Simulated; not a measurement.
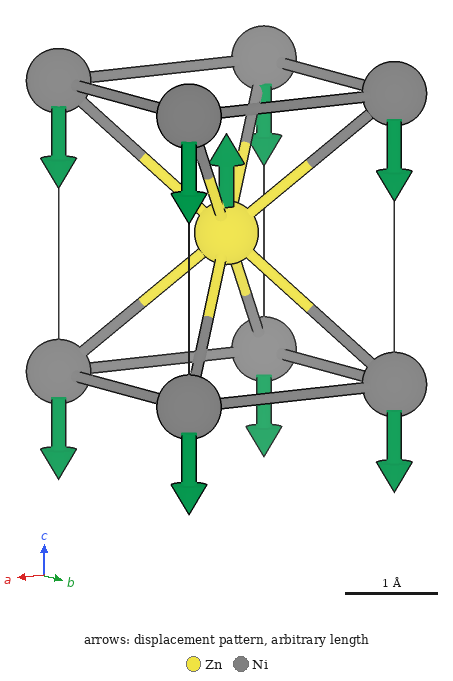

Lattice vibrations of a crystal of ZnNi at 1.02 times its rest volume, space group P4/mmm (No. 123), at the zone centre. The optical levels lie at 220 (×2), 264 cm⁻¹. One mode is drawn. Displacements are drawn as green arrows; their common scale and sign are arbitrary. A ball-and-stick model of the cell of the calculation, seen from a free direction.

All numbers below come from DFT LDA, scalar-relativistic, plane waves, PAW. Settings: plane-wave cutoff 420 eV; k-point mesh 16 × 16 × 14; occupations fermi dirac; smearing width 0.15 eV; no spin polarisation.

The frequencies depend somewhat on the k-mesh and the smearing.

Question: To which level does it belong?

Answer: The level at 264 cm⁻¹. This is the A₂u mode, the highest optical level, infrared-active by symmetry. The Ni sublattice moves against the Zn sublattice, along c; the kinetic energy is shared as Ni 53 %, Zn 47 %. The crystal is a metal, so free carriers screen the infrared response.

Limits of the set-up: an element that often carries a moment was run without spin polarisation.

Cost: the LDA phonon run behind this needed 1.9 min of wall time on one thread of Arm Neoverse V2, with a peak memory of 1.2 GiB. Command: `dft run input.yaml --threads 1 --pin off --max-ram 3072MiB --backend cpu --events-out ev --progress --plain --runs-dir out`. The host was shared with other jobs. The program was a development build.
